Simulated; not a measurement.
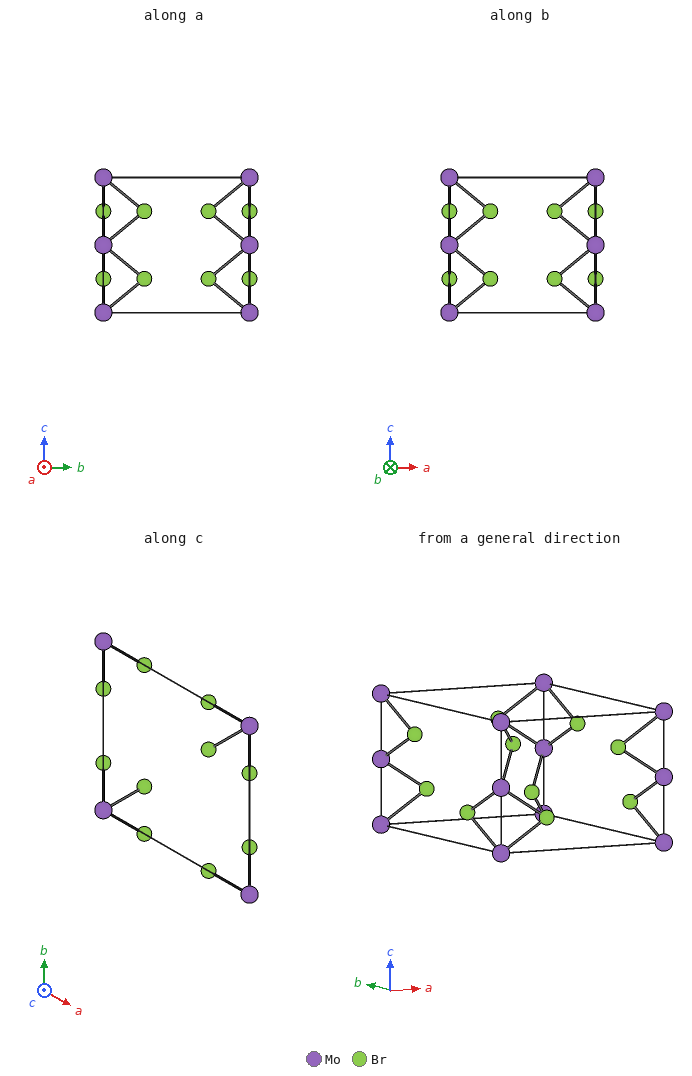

Shown here is a ball-and-stick view of the crystal, taken along the a axis, along the b axis, along the c axis and from a general direction. The parallelepiped is the conventional unit cell.

Cell dimensions are a = 7.527 Å, b = 7.527 Å, c = 6.026 Å, α = 90.00°, β = 90.00°, γ = 120.00°.

Contacts drawn as bonds: Br–Mo up to 3.27 Å (cut-off distances).

Question: Which compound is drawn?

Answer: MoBr$_{3}$. The cell holds 2 Mo, 6 Br, counting shared atoms by their share.

Question: Space group?

Answer: P6_3/mcm (No. 193), with Mo on 2b and Br on 6g.

Question: What extended units do the bonds make?

Answer: The bonds build MoBr3 chains along [001].

Provenance: a structure listed in the Materials Project. Earlier steps of the study, as a rule a relaxation of our own, may have changed the cell and positions, so they can lie some per cent off the listed ones. It was the input of a calculation with the program.

At this level of theory the run's own cell isn't at rest (force components up to 0.7 eV/Å), so its distances can differ from those at equilibrium, the more so the softer the solid.

Timing: the LDA single point behind this (8 atoms in its input) took 9.6 min of wall time on one thread of Intel Xeon at 2.5 GHz (Skylake/Cascade Lake), with a peak memory of 1.9 GiB. The host was shared, so the time is rough. The program was a development build.
